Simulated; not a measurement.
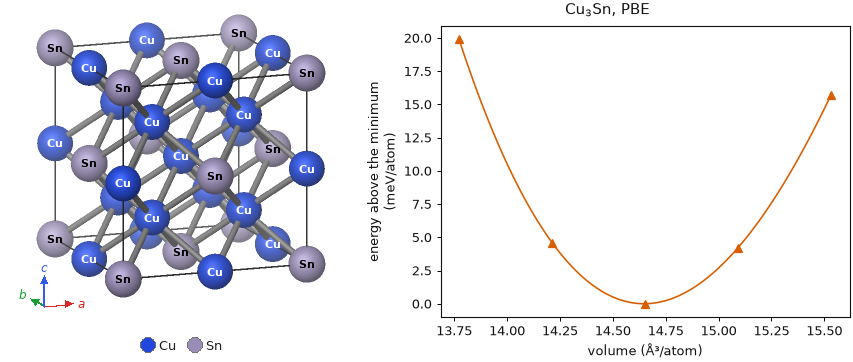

The picture above shows the energy above the minimum against volume for Cu₃Sn, space group Fm-3m (No. 225). The conventional cell is drawn beside the plot.

Starting cell:
```
CELL_PARAMETERS angstrom
0.00000 3.08303 3.08303
3.08303 0.00000 3.08303
3.08303 3.08303 0.00000
ATOMIC_POSITIONS crystal
Cu 0.50000 0.50000 0.50000
Cu 0.75000 0.75000 0.75000
Cu 0.25000 0.25000 0.25000
Sn 0.00000 0.00000 0.00000
```

Method: third-order Birch-Murnaghan fit to density functional energies at scaled volumes of the given relaxed cell, shape and atoms relaxed at each volume (as far as symmetry leaves them free); energies count from the fitted minimum; plane waves with PAW datasets, Γ-centred k mesh. Level: PBE, no spin polarisation.

wave cutoff 420 eV; k mesh 12×12×12; occupations Gaussian; smearing width 0.1 eV.

From this curve and the settings, what does the calculation give for the pressure at the same points?

The pressure falls from 7.82 GPa at volume 13.773 Å³/atom to −5.35 GPa at 15.531 Å³/atom, and changes sign near 14.65 Å³/atom.

| volume (Å³/atom) | pressure (GPa) |
| --- | --- |
| 13.773 | 7.82 |
| 14.213 | 3.53 |
| 14.652 | −0.01 |
| 15.092 | −2.94 |
| 15.531 | −5.35 |

Wall-clock times with 4 atoms in the input, where recorded: PBE single point (4 runs), 6.6 to 9.9 s each on one thread (processor not recorded); PBE cell relaxation, 22 s on one thread of Arm Neoverse V1. This isn't a like-for-like benchmark. Some hosts were shared, so the times are rough. The program was a development build.
